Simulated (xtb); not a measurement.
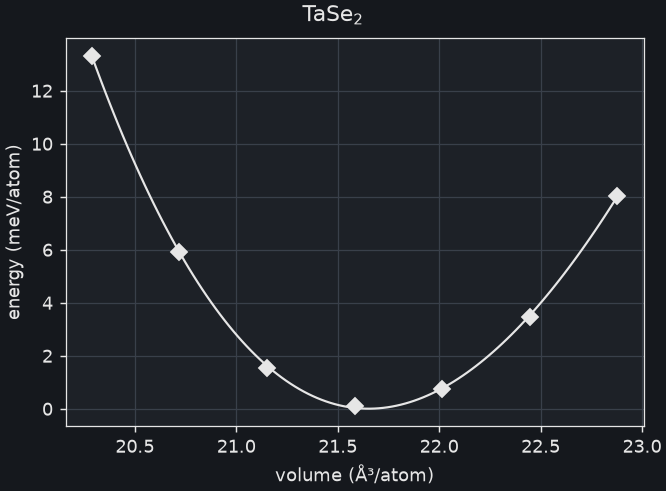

The plot gives the computed energy against volume for TaSe₂, space group P6_3/mmc (No. 194).

Cell as given: a = 6.860 Å, b = 6.860 Å, c = 12.710 Å, α = 90.00°, β = 90.00°, γ = 120.00°; 24 atoms.

How it was computed, with xtb 6.7.1: interatomic potential or force field; energies at scaled volumes of the given cell, shape and fractions fixed, counted from the fit's minimum, third-order Birch-Murnaghan fit.

- method: GFN-FF
- potentials: GFN FF

Tabulate the plotted points.

```csv
volume (Å³/atom),energy (meV/atom)
20.29,13.32
20.72,5.92
21.15,1.55
21.58,0.12
22.01,0.76
22.45,3.48
22.88,8.02
```

Keep in mind: periodic GFN-FF energy per atom depends on the supercell; shape and atomic fractions are frozen while scaling, which makes layered, chain and framework solids too stiff.

Cost: the xtb run behind this took 0.61 s of wall time on one thread of Arm Neoverse N1. Launch command: `xtb POSCAR --gfnff --grad`. The host was shared with other jobs.
